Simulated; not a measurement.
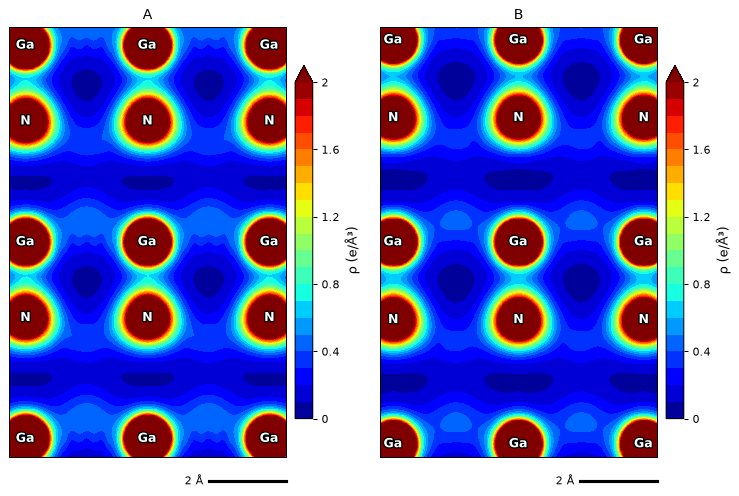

GaN. The valence charge density (pseudo) of two cells that differ in size, on the (010) plane of each (indices in the axes of the calculation cell), at one length scale and on one colour scale; one has 11.1 and the other 12.0 Å³ an atom.

Space group P6₃mc; a structure from a database of computed crystals, not necessarily the ambient phase.

The calculation used an electronic-structure code, Kohn-Sham DFT of a periodic cell, r2SCAN, built-in PAW.

The larger cell:

```
Ga N
1.0
     3.25380    0.00000    0.00000
    -1.62690    2.81787    0.00000
     0.00000    0.00000   10.49313
Ga N
4 4
Direct
  0.00000 0.00000 0.78587
  0.66667 0.33333 0.03735
  0.33333 0.66667 0.53735
  0.00000 0.00000 0.28587
  0.00000 0.00000 0.09304
  0.66667 0.33333 0.34374
  0.00000 0.00000 0.59304
  0.33333 0.66667 0.84374
```

The smaller cell: a = 3.168 Å, b = 3.168 Å, c = 10.217 Å, α = 90.00°, β = 90.00°, γ = 120.00°.

Question: Which is the denser cell? Describe the effect of the change.

Answer: Panel A is the smaller cell, by 8 % in volume. From the larger cell to the smaller, Ga–N goes from 2.02 to 1.97 Å, and the density at its midpoint from 0.65 to 0.74 e/Å³; the pressure goes from −12 to 1.0 GPa; the Kohn–Sham gap goes from 0.92 eV to 1.5 eV.

Of two timed runs behind this (r2SCAN single point; inputs of 8 atoms), the shorter needed 9.8 s of wall time and the longer 10 s, on 4 threads of Arm Neoverse V1. Launch command: `dft run input.yaml --threads 4 --pin off --max-ram 11264MiB --backend cpu --events-out ev --progress --plain --runs-dir out`. The hosts were shared with other jobs. The program was a development build.
